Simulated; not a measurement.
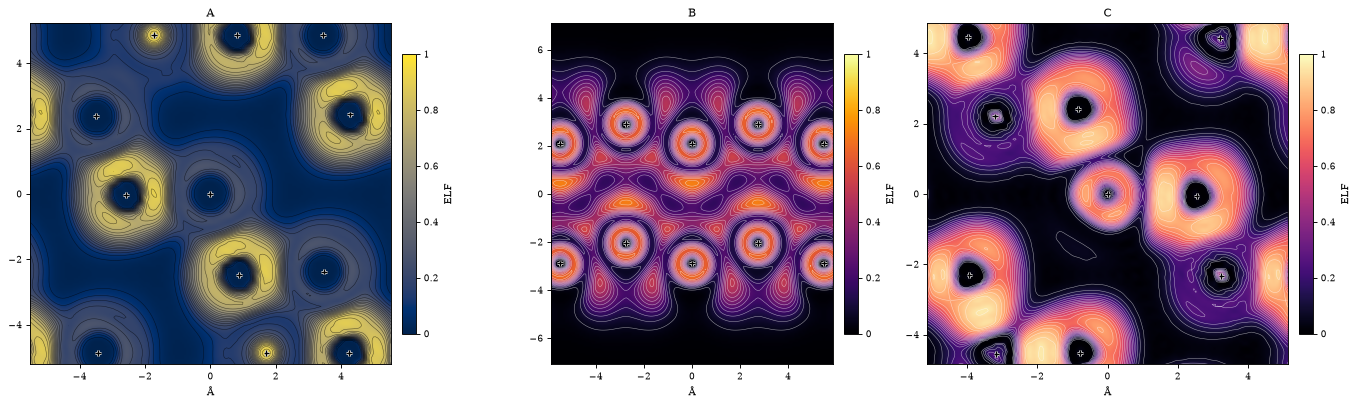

The ELF of 3 systems, each on a plane through atoms (crosses mark nuclei in the plane).

All numbers below come from DFT PBE, scalar-relativistic, plane waves, PAW.

System 1: Ti (slab), the (110) plane of the calculation cell, a cut from vacuum to vacuum. Relaxed with some atoms or directions held in place (force components of up to 0.5 eV/Å remain); computed without spin polarisation.

System 2: In16CuP16 (cell charge +1, with a compensating background) (cell with a defect), the (010) plane of the calculation cell. The program warned that a starting moment wasn't kept; spin-polarised, but the moments vanished.

```yaml
crystal:
  lattice:
    - [5.95979, -5.95979, 5.95979]
    - [-5.95979, 5.95979, 5.95979]
    - [-5.95979, -5.95979, -5.95979]
  atoms:
    - { symbol: In, position: [0.25675, 0.25757, 0.49333] }
    - { symbol: In, position: [0.50075, 0.25156, 0.24317] }
    - { symbol: In, position: [0.75082, 0.25161, 0.99325] }
    - { symbol: In, position: [0.00077, 0.50249, 0.49316] }
    - { symbol: In, position: [0.25084, 0.50172, 0.24330] }
    - { symbol: In, position: [0.00088, 0.25760, 0.74918] }
    - { symbol: In, position: [0.74503, 0.74581, 0.49325] }
    - { symbol: In, position: [0.50019, 0.50095, 0.99261] }
    - { symbol: In, position: [0.75092, 0.50170, 0.74326] }
    - { symbol: In, position: [0.00094, 0.74589, 0.23739] }
    - { symbol: In, position: [0.50177, 0.00165, 0.49328] }
    - { symbol: In, position: [0.25077, 0.75160, 0.99323] }
    - { symbol: In, position: [0.74490, 0.00154, 0.23734] }
    - { symbol: In, position: [0.50070, 0.75146, 0.74312] }
    - { symbol: In, position: [0.00083, 0.00175, 0.99419] }
    - { symbol: In, position: [0.25670, 0.00160, 0.74916] }
    - { symbol: P, position: [0.24639, 0.00162, 0.49327] }
    - { symbol: P, position: [0.49833, 0.00159, 0.24301] }
    - { symbol: P, position: [0.75046, 0.00151, 0.99070] }
    - { symbol: P, position: [0.00077, 0.24713, 0.49320] }
    - { symbol: P, position: [0.25109, 0.25193, 0.24111] }
    - { symbol: P, position: [0.00082, 0.00163, 0.73877] }
    - { symbol: P, position: [0.75055, 0.49914, 0.49318] }
    - { symbol: P, position: [0.50326, 0.25387, 0.99567] }
    - { symbol: P, position: [0.74861, 0.25188, 0.74348] }
    - { symbol: P, position: [0.00080, 0.49923, 0.24299] }
    - { symbol: P, position: [0.49843, 0.75144, 0.49326] }
    - { symbol: P, position: [0.25314, 0.50413, 0.99575] }
    - { symbol: P, position: [0.75553, 0.75623, 0.24787] }
    - { symbol: P, position: [0.50333, 0.50407, 0.74555] }
    - { symbol: P, position: [0.00084, 0.75150, 0.99076] }
    - { symbol: P, position: [0.25099, 0.74932, 0.74342] }
    - { symbol: Cu, position: [0.00155, 0.00280, 0.49394] }
```

System 3: ScAl7Ga8P16 (cell charge +1, with a compensating background) (cell with a defect), the (100) plane of the calculation cell. Spin-polarised.

```
Sc Al Ga P
1.0
     0.00000   -7.79215    5.50200
     0.00000    7.79215    5.50200
    -7.79215    0.00000   -5.50200
Sc Al Ga P
1 7 8 16
Direct
  0.49837 0.24719 0.25497
  0.24889 0.50117 0.24876
  0.75244 0.99765 0.24875
  0.00135 0.75008 0.24945
  0.75576 0.50446 0.75618
  0.99950 0.24876 0.74904
  0.50001 0.74819 0.74899
  0.24783 0.99654 0.74390
  0.50075 0.99426 0.50084
  0.24551 0.24943 0.50084
  0.75249 0.75307 0.50055
  0.00433 0.50121 0.50054
  0.75290 0.24928 0.99699
  0.99607 0.99749 0.99682
  0.50057 0.50165 0.99699
  0.24882 0.74482 0.99685
  0.23577 0.98449 0.98380
  0.00262 0.24980 0.99909
  0.50108 0.75137 0.99904
  0.75161 0.50034 0.00324
  0.50121 0.24993 0.52498
  0.75175 0.00143 0.49955
  0.25266 0.50042 0.49952
  0.99860 0.74733 0.49634
  0.76229 0.24863 0.24925
  0.49989 0.51114 0.24923
  0.00095 0.99795 0.24889
  0.24921 0.74970 0.24889
  0.99876 0.49628 0.74748
  0.24901 0.24877 0.75250
  0.74754 0.74744 0.74744
  0.50004 0.99772 0.75249
```

Q: Which map belongs to which system?

A: Panel A is system 2, In16CuP16: the plane holds In, P and Cu. Cu–P (2.53 Å): the ELF peaks at about 0.75 in the valence shell of P, 0.8 Å from its nucleus, and is about 0.40 at the midpoint. Panel B is system 1, Ti: the plane holds Ti. Ti–Ti (2.88 Å): the ELF is about 0.25 at the midpoint (no localised pair shows between them). Panel C is system 3, ScAl7Ga8P16: the plane holds Sc, Al, Ga and P. Al–P (2.37 Å): the ELF peaks at about 0.95 between the atoms; a shared electron pair.

Run times: 3 timed runs behind this (PBE relaxation; inputs of 24 to 33 atoms) needed 59 s to 8.1 min of wall time each, on 4 threads of various Intel Xeon processors. Launch command: `dft run input.yaml --threads 4 --pin off --max-ram 10240MiB --backend cpu --events-out ev --progress --plain --runs-dir out`. The hosts were shared, so the times are rough. The program was a development build.
